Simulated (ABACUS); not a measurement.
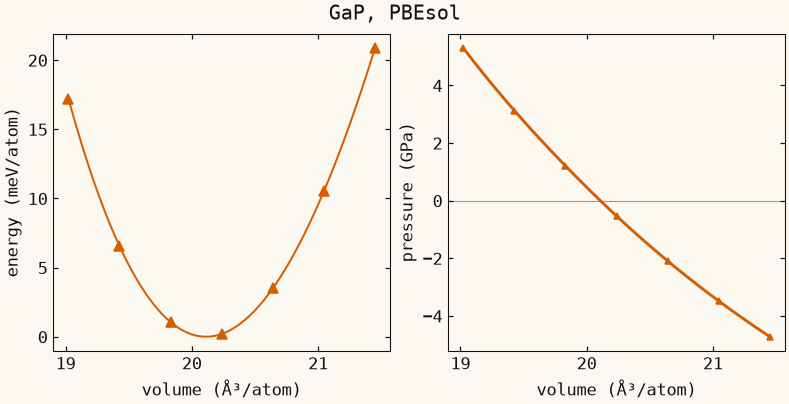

Plotted: energy and pressure against volume for GaP, space group P6_3mc (No. 186).

Cell as given: a = 3.842 Å, b = 3.842 Å, c = 6.333 Å, α = 90.00°, β = 90.00°, γ = 120.00°; 4 atoms.

Method: DFT in plane waves or numerical atomic orbitals with pseudopotentials, no spin polarisation; energies at scaled volumes of the given cell, shape and fractions fixed, counted from the fit's minimum, third-order Birch-Murnaghan fit (ABACUS 3.10.1). Level: PBEsol.

k mesh 8×8×4; occupations Fermi–Dirac; smearing width 0.05 eV; potentials PseudoDojo NC SR 0.4.1 PBEsol standard; wave cutoff 1102 eV; density cutoff 4408 eV; program settings basis pw.

The numbers behind the figure:

```csv
volume (Å³/atom),energy (meV/atom),pressure (GPa)
19.02,17.22,5.30
19.43,6.55,3.13
19.83,1.05,1.21
20.24,0.20,-0.53
20.64,3.50,-2.09
21.05,10.52,-3.48
21.45,20.88,-4.72
```

Note: the atomic fractions, and in a volume scan the shape, are frozen while scaling, which makes layered, chain and framework solids too stiff.

Cost: 8 timed runs behind this (PBEsol equation of state; inputs of 4 atoms) took 18 s to 2.5 min of wall time each (median 23 s), on 4 MPI ranks of Intel Xeon 6975P-C (Granite Rapids). Launch command: `OMP_NUM_THREADS=1 mpirun -np 4 abacus > log`. The hosts were shared, so the times are rough.
